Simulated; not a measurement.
# Ge: one change and its effect

System: Ge (1 atom in the cell).
Method of run 1: Kohn-Sham DFT of a periodic cell, PBEsol with D3(BJ)-ATM, built-in PAW, no spin polarisation.

The structure derives from a Materials Project entry. Text and figures count atoms from 1; the logs count them from 0 in places.

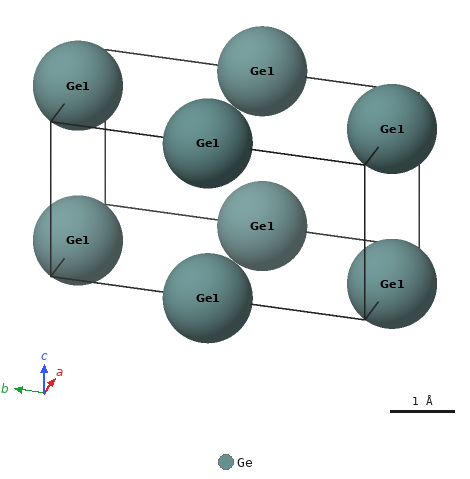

The starting structure (spheres-only view of the cell 2 times as large as that of the calculation, set on its symmetry axes, seen at an oblique angle; atoms are numbered from 1 in the order of the input). An atom can appear more than once, as a periodic image.

Input file, run 1:
```yaml
crystal:
  lattice:
    - [1.397149, -2.600516, 0.0]
    - [1.397149, 2.600516, 0.0]
    - [0.0, 0.0, 2.698231]
  atoms:
    - { symbol: Ge, position: [0.5, 0.5, 0.0] }
hamiltonian:
  xc: pbesol
  pseudopotentials: { kind: paw }
  dispersion: d3bjatm
kpoints:
  mp_grid: { grid: [11, 11, 10] }
scf:
  occupations: { method: fermi_dirac, width: 0.05 }
output:
  forces: true
  stress: true
  eigenvalues: true
  write_density: true
  write_potential: true
  elf: true
  volumetric_format: npy
relax:
  f_tol: 0.01
  max_steps: 40
  cell: { stress_tol: 0.05 }
```

Command:
```bash
dft run input.yaml --threads 2 --pin off --max-ram 5632MiB --backend cpu --events-out ev --progress --plain --runs-dir out
```

Hardware: 2 threads of Arm Neoverse V2, 24 GiB of memory available, shared host.

Output, shortened to warnings, some set-up lines, iterations and results (run 1):
```
Basis set: ecut = 420 eV, 397 PW (Γ), exchange–correlation on 40×40×40 points (8 copies of the dense FFT grid, shifted against one another)
Symmetry: 8 space group operations
k-points: 216 of 1210
Initial density: superposition of atomic densities (neutral atoms: chi_scale 0, normalization atom), corrected by the library's trained network
[...]
SCF iter   1: F=—  HF=-4253.592786 eV  |F-HF|=—  |Δ(HF+E_count)|=         —  Δρ=2.14e-3  dr2=5.91e-4  ethr=1.77e-3  ⟨swp⟩=5.7  Hψ=13884  notcnv=0
SCF iter   2: F=—  HF=-4253.592323 eV  |F-HF|=—  |Δ(HF+E_count)|=   4.63e-4  Δρ=1.14e-3  dr2=2.39e-4  ethr=4.22e-6  ⟨swp⟩=2.0  Hψ=5349  notcnv=0
SCF iter   3: F=—  HF=-4253.592286 eV  |F-HF|=—  |Δ(HF+E_count)|=   3.64e-5  Δρ=3.08e-4  dr2=1.40e-5  ethr=1.71e-6  ⟨swp⟩=1.2  Hψ=2416  notcnv=0
SCF iter   4: F=—  HF=-4253.592275 eV  |F-HF|=—  |Δ(HF+E_count)|=   1.09e-5  Δρ=4.05e-5  dr2=1.68e-7  ethr=9.98e-8  ⟨swp⟩=1.3  Hψ=2493  notcnv=0
SCF iter   5: F=-4253.592275 eV  HF=-4253.592275 eV  |F-HF|=1.25e-9  |Δ(HF+E_count)|=   7.49e-8  Δρ=3.73e-6  dr2=1.69e-9  ethr=1.20e-9  ⟨swp⟩=2.4  Hψ=3416  notcnv=0
[... 33 lines ...]
SCF iter   3: F=—  HF=-4253.637697 eV  |F-HF|=—  |Δ(HF+E_count)|=   6.92e-8  Δρ=1.30e-5  dr2=7.25e-9  ethr=1.15e-9  ⟨swp⟩=2.5  Hψ=3732  notcnv=0
SCF iter   4: F=—  HF=-4253.637697 eV  |F-HF|=—  |Δ(HF+E_count)|=   3.00e-9  Δρ=2.04e-6  dr2=3.42e-10  ethr=5.18e-11  ⟨swp⟩=2.0  Hψ=3833  notcnv=0
SCF iter   5: F=-4253.637697 eV  HF=-4253.637697 eV  |F-HF|=1.82e-12  |Δ(HF+E_count)|=  2.18e-11  Δρ=6.02e-8  dr2=3.85e-13  ethr=1.00e-12  ⟨swp⟩=3.8  Hψ=9274  notcnv=0
SCF 7 converged in 5 iterations: F = -4253.637697 eV  dr2 = 3.85e-13
relax step   7: F+E_penalty+E_count = -4253.63769651 eV  Δ(F+E_penalty+E_count) = +3.961e-4 eV  max|allowed force component| = 0.000e0 eV/Å  Δτ_max = 0.0000 Å  P = -0.002 GPa …
basis re-selected at this cell: Δ(F+E_penalty+E_count) = +3.961e-4 eV, ΔP = +0.008 GPa vs the last step (what re-selecting the basis moved, of the pressure what is left beyond the Pulay correction that the steps carried, after the strain that the cell walked since its last selection, with what the …
SCF converged after 5 iterations
Free energy (F): -4253.637697 eV
Harris-Foulkes:  -4253.637697 eV  (|F-HF|=1.82e-12)
Internal energy: -4253.633604 eV  (E = F + TS)
E sigma→0 (E₀):  -4253.635650 eV
Entropy (-TS):   -0.004093 eV (-4.093 meV/atom)
Fermi energy:    11.761729 eV
--- Per-component energies (eV) ---
  E_band       = -104.160864
  E_kinetic    = 111.705261
  E_local      = -2110.242406  (includes V_loc(G=0)·N_el)
  E_nonlocal   = 418.181432
  E_hartree    = 925.441728
  E_xc         = -75.573993
  E_vxc        = -65.453884  (∫ρ·V_xc dr)
  E_paw        = -1976.943579  (= ΣΔE_a)
  E_vpaw       = -309.235057  (= ΣTr[D̂ρ^β])
  E_aug_tail   = 0.000333  (compensation charges beyond the density's cutoff)
  E_ewald      = -1546.793312
  E_disp       = -0.327004  (pairwise vdW)
  E_core_change = 0.917936  (= ΣΔE_core)
  E_smearing   = -0.004093  (= −TS)
  E_closure    = 0.000000  (closes the sum)
  Σ components = -4253.637697   (vs F -4253.637697, Δ=0.00e0)
--- Forces (eV/Å), atoms counted from 1 ---
  atom   1  Ge     0.00000000     0.00000000     0.00000000
  max |Σ_I F_I| component: 5.05e-29 eV/Å
--- Stress (GPa, compression-positive) ---
        0.005198       0.000000       0.000000
        0.000000      -0.009381       0.000000
        0.000000       0.000000      -0.002438
  P = ⅓ Tr σ = -0.0022 GPa (-0.022 kbar)
--- Relaxed structure (6 steps of the walk, 6 accepted, 1 SCFs on fresh bases) ---
  F+E_penalty+E_count = -4253.63769651 eV   max|allowed force component| = 0.000e0 eV/Å   (the final SCF, on the basis selected at the relaxed cell)
  cell:  # Å, volume = 17.7686 Å³
    - [1.3810629021860032, -2.4376605880794724, 0.0]
    - [1.3810629021860032, 2.4376605880794724, 0.0]
    - [0.0, 0.0, 2.63897654305091]
  atoms:
    - { symbol: Ge, position: [0.5000000000000001, 0.5000000000000001, 0.0] }
```

The input of run 2 differs as follows (lines with − go, lines with + come):
```diff
-  dispersion: d3bjatm
+  dispersion: d3bj
```

Predict how the results change.

The total energies belong to different models, so their difference says nothing on which is more stable or more accurate. The volume per atom goes from 17.77 to 17.69 Å³. The number of SCF iterations is the same.

Output, shortened to warnings, some set-up lines, iterations and results (run 2):
```
Basis set: ecut = 420 eV, 397 PW (Γ), exchange–correlation on 40×40×40 points (8 copies of the dense FFT grid, shifted against one another)
Symmetry: 8 space group operations
k-points: 216 of 1210
Initial density: superposition of atomic densities (neutral atoms: chi_scale 0, normalization atom), corrected by the library's trained network
[...]
SCF iter   1: F=—  HF=-4253.609526 eV  |F-HF|=—  |Δ(HF+E_count)|=         —  Δρ=2.14e-3  dr2=5.91e-4  ethr=1.77e-3  ⟨swp⟩=5.7  Hψ=13884  notcnv=0
SCF iter   2: F=—  HF=-4253.609063 eV  |F-HF|=—  |Δ(HF+E_count)|=   4.63e-4  Δρ=1.14e-3  dr2=2.39e-4  ethr=4.22e-6  ⟨swp⟩=2.0  Hψ=5349  notcnv=0
SCF iter   3: F=—  HF=-4253.609026 eV  |F-HF|=—  |Δ(HF+E_count)|=   3.64e-5  Δρ=3.08e-4  dr2=1.40e-5  ethr=1.71e-6  ⟨swp⟩=1.2  Hψ=2416  notcnv=0
SCF iter   4: F=—  HF=-4253.609015 eV  |F-HF|=—  |Δ(HF+E_count)|=   1.09e-5  Δρ=4.05e-5  dr2=1.68e-7  ethr=9.98e-8  ⟨swp⟩=1.3  Hψ=2493  notcnv=0
SCF iter   5: F=-4253.609015 eV  HF=-4253.609015 eV  |F-HF|=1.25e-9  |Δ(HF+E_count)|=   7.49e-8  Δρ=3.73e-6  dr2=1.69e-9  ethr=1.20e-9  ⟨swp⟩=2.4  Hψ=3416  notcnv=0
[... 33 lines ...]
SCF iter   3: F=—  HF=-4253.658193 eV  |F-HF|=—  |Δ(HF+E_count)|=   7.31e-8  Δρ=1.36e-5  dr2=7.98e-9  ethr=1.23e-9  ⟨swp⟩=2.5  Hψ=3723  notcnv=0
SCF iter   4: F=—  HF=-4253.658193 eV  |F-HF|=—  |Δ(HF+E_count)|=   3.24e-9  Δρ=2.13e-6  dr2=3.69e-10  ethr=5.70e-11  ⟨swp⟩=2.0  Hψ=3833  notcnv=0
SCF iter   5: F=-4253.658193 eV  HF=-4253.658193 eV  |F-HF|=0.00e0  |Δ(HF+E_count)|=  2.36e-11  Δρ=6.16e-8  dr2=3.96e-13  ethr=1.00e-12  ⟨swp⟩=3.9  Hψ=9304  notcnv=0
SCF 7 converged in 5 iterations: F = -4253.658193 eV  dr2 = 3.96e-13
relax step   7: F+E_penalty+E_count = -4253.65819251 eV  Δ(F+E_penalty+E_count) = +4.149e-4 eV  max|allowed force component| = 0.000e0 eV/Å  Δτ_max = 0.0000 Å  P = -0.007 GPa …
basis re-selected at this cell: Δ(F+E_penalty+E_count) = +4.149e-4 eV, ΔP = +0.008 GPa vs the last step (what re-selecting the basis moved, of the pressure what is left beyond the Pulay correction that the steps carried, after the strain that the cell walked since its last selection, with what the …
SCF converged after 5 iterations
Free energy (F): -4253.658193 eV
Harris-Foulkes:  -4253.658193 eV  (|F-HF|=0.00e0)
Internal energy: -4253.654145 eV  (E = F + TS)
E sigma→0 (E₀):  -4253.656169 eV
Entropy (-TS):   -0.004047 eV (-4.047 meV/atom)
Fermi energy:    11.831270 eV
--- Per-component energies (eV) ---
  E_band       = -103.270568
  E_kinetic    = 111.775563
  E_local      = -2106.713183  (includes V_loc(G=0)·N_el)
  E_nonlocal   = 418.214645
  E_hartree    = 924.113927
  E_xc         = -75.608542
  E_vxc        = -65.499867  (∫ρ·V_xc dr)
  E_paw        = -1976.966266  (= ΣΔE_a)
  E_vpaw       = -309.275903  (= ΣTr[D̂ρ^β])
  E_aug_tail   = 0.000325  (compensation charges beyond the density's cutoff)
  E_ewald      = -1549.039573
  E_disp       = -0.348977  (pairwise vdW)
  E_core_change = 0.917936  (= ΣΔE_core)
  E_smearing   = -0.004047  (= −TS)
  E_closure    = 0.000000  (closes the sum)
  Σ components = -4253.658193   (vs F -4253.658193, Δ=0.00e0)
--- Forces (eV/Å), atoms counted from 1 ---
  atom   1  Ge     0.00000000     0.00000000    -0.00000000
  max |Σ_I F_I| component: 8.48e-30 eV/Å
--- Stress (GPa, compression-positive) ---
       -0.010906      -0.000000       0.000000
       -0.000000      -0.014477      -0.000000
        0.000000      -0.000000       0.005085
  P = ⅓ Tr σ = -0.0068 GPa (-0.068 kbar)
--- Relaxed structure (6 steps of the walk, 6 accepted, 1 SCFs on fresh bases) ---
  F+E_penalty+E_count = -4253.65819251 eV   max|allowed force component| = 0.000e0 eV/Å   (the final SCF, on the basis selected at the relaxed cell)
  cell:  # Å, volume = 17.6914 Å³
    - [1.3789042709338912, -2.434691418829485, 0.0]
    - [1.3789042709338912, 2.434691418829485, 0.0]
    - [0.0, 0.0, 2.6348426839597616]
  atoms:
    - { symbol: Ge, position: [0.5, 0.5, 0.0] }
```

The two runs side by side:

| quantity | run 1 | run 2 |
| --- | --- | --- |
| outcome | converged | converged |
| free energy per atom (eV) | −4253.6377 | −4253.6582 |
| energy per atom, smearing taken to zero (eV) | −4253.6357 | −4253.6562 |
| gap on the mesh (eV) | 0.00 | 0.00 |
| pressure (GPa) | 0.00 | −0.01 |
| volume per atom (Å³) | 17.77 | 17.69 |
| largest force (eV/Å) | 0.000 | 0.000 |
| SCF iterations | 29 | 29 |
| irreducible k-points | 216 | 216 |
| wall time (shared host) | 11 s | 10 s |
